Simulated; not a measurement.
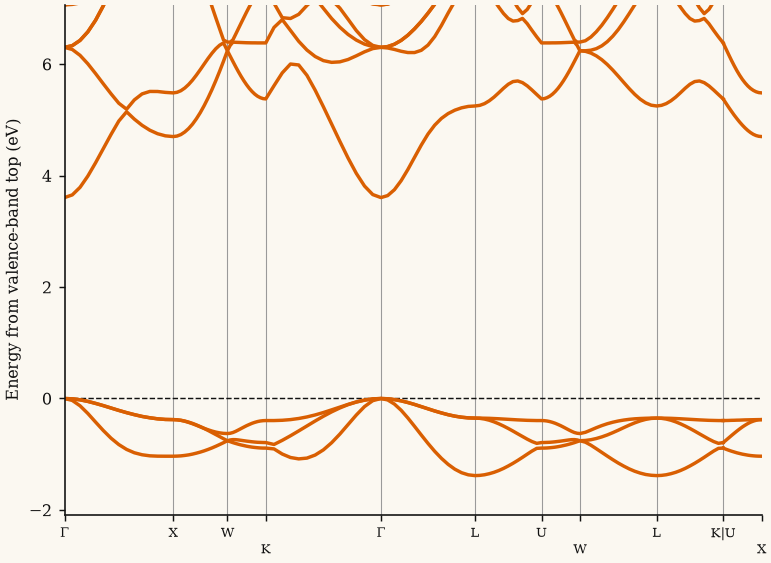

Band structure of rocksalt KI, space group Fm-3m (No. 225), 2 atoms in the primitive cell (cubic a = 7.066 Å). Method: LDA, built-in PAW, no spin polarisation, no spin-orbit coupling, 7×7×7 k mesh, 420 eV cutoff, Fermi-Dirac smearing of 0.05 eV. Energies are counted from the top of the valence band.

The bands leave a gap. The gap along this path is 3.61 eV and direct: both edges lie at Γ. Three bands meet at the valence-band top at Γ: it is triply degenerate (spin aside). The top valence band spans 0.6 eV and the lowest conduction band 2.6 eV. The direct gaps are 3.61 eV at Γ, 5.77 eV at K and 5.77 eV at U.

Spin-orbit coupling is left out, which matters for I. The PAW data sets were made with another functional. LDA, GGA and most meta-GGA functionals understate gaps.

A run of the LDA band structure behind this (2 atoms in its input) took 9.9 s of wall time on one thread of Intel Xeon at 2.3 GHz, with a peak memory of 0.42 GiB. The host was shared with other jobs. The program was a development build.
